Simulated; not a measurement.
System: MnSnB2O6.

Space group R-3; spin-polarised. Net moment 5.0 μB in the 10-atom cell of the calculation; not all magnetic orders were tried.

```yaml
crystal:
  lattice:
    - [4.78100, 0.00000, 0.00000]
    - [-2.39050, 4.14047, 0.00000]
    - [0.00000, 0.00000, 15.38100]
  atoms:
    - { symbol: Mn, position: [0.66667, 0.33333, 0.33333] }
    - { symbol: Mn, position: [0.33333, 0.66667, 0.66667] }
    - { symbol: Mn, position: [0.00000, 0.00000, 0.00000] }
    - { symbol: Sn, position: [0.66667, 0.33333, 0.83333] }
    - { symbol: Sn, position: [0.00000, 0.00000, 0.50000] }
    - { symbol: Sn, position: [0.33333, 0.66667, 0.16667] }
    - { symbol: B, position: [0.66667, 0.33333, 0.57773] }
    - { symbol: B, position: [0.33333, 0.66667, 0.91107] }
    - { symbol: B, position: [0.00000, 0.00000, 0.24440] }
    - { symbol: B, position: [0.00000, 0.00000, 0.75560] }
    - { symbol: B, position: [0.66667, 0.33333, 0.08893] }
    - { symbol: B, position: [0.33333, 0.66667, 0.42227] }
    - { symbol: O, position: [0.94667, 0.31783, 0.57863] }
    - { symbol: O, position: [0.61333, 0.65117, 0.91197] }
    - { symbol: O, position: [0.28000, 0.98450, 0.24530] }
    - { symbol: O, position: [0.68217, 0.62883, 0.57863] }
    - { symbol: O, position: [0.34883, 0.96217, 0.91197] }
    - { symbol: O, position: [0.01550, 0.29550, 0.24530] }
    - { symbol: O, position: [0.37117, 0.05333, 0.57863] }
    - { symbol: O, position: [0.03783, 0.38667, 0.91197] }
    - { symbol: O, position: [0.70450, 0.72000, 0.24530] }
    - { symbol: O, position: [0.72000, 0.01550, 0.75470] }
    - { symbol: O, position: [0.38667, 0.34883, 0.08803] }
    - { symbol: O, position: [0.05333, 0.68217, 0.42137] }
    - { symbol: O, position: [0.98450, 0.70450, 0.75470] }
    - { symbol: O, position: [0.65117, 0.03783, 0.08803] }
    - { symbol: O, position: [0.31783, 0.37117, 0.42137] }
    - { symbol: O, position: [0.29550, 0.28000, 0.75470] }
    - { symbol: O, position: [0.96217, 0.61333, 0.08803] }
    - { symbol: O, position: [0.62883, 0.94667, 0.42137] }
```

The calculation used DFT r2SCAN, scalar-relativistic, plane waves, PAW.

Q: What makes up the frontier states of this crystal?

A: It is gapped, with a Kohn–Sham gap of 2.6 eV at the computed k-points. The top of the valence band: Mn 3d (65 %) and O 2p (30 %) by Löwdin projection on a minimal orbital set; in space Mn about 70 %, O about 30 %, Sn little and B little. The bottom of the conduction band: Sn 5s (35 %), O 2s (20 %) and O 2p (15 %) by Löwdin projection on a minimal orbital set; in space O about 70 %, Sn about 20 %, Mn little and B little. The two measures disagree here: the projection uses a minimal set of atomic orbitals, while the spatial cells share out diffuse density by volume.

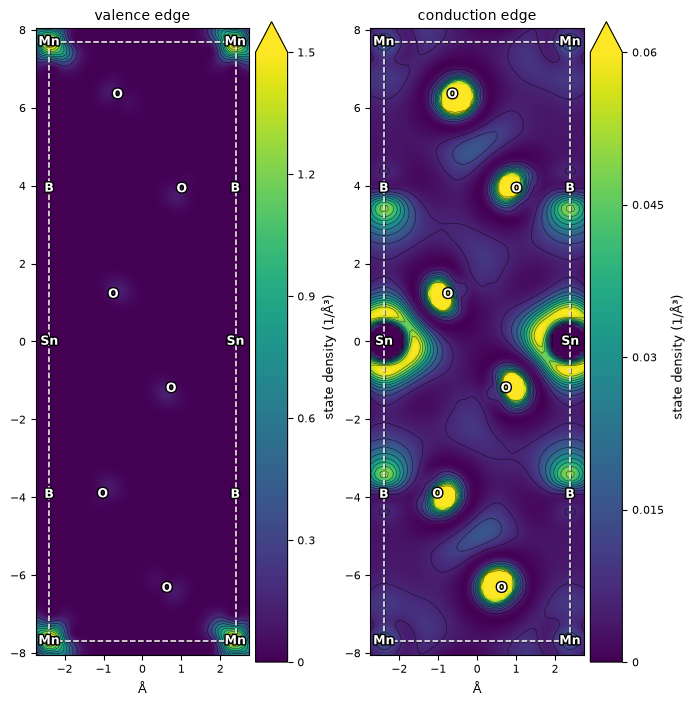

Computed densities of these states (windows −0.6 to 0.0 eV and +2.5 to +3.2 eV about the valence-band maximum) on the (010) plane of the conventional cell.

The plotted fields are those of the smooth pseudo-waves, so they aren't physical inside the PAW spheres.

Run time: 48 s on 2 threads of Intel(R) Xeon(R) Processor @ 2.50GHz (Skylake/Cascade Lake) (shared host), peak memory 0.89 GiB.
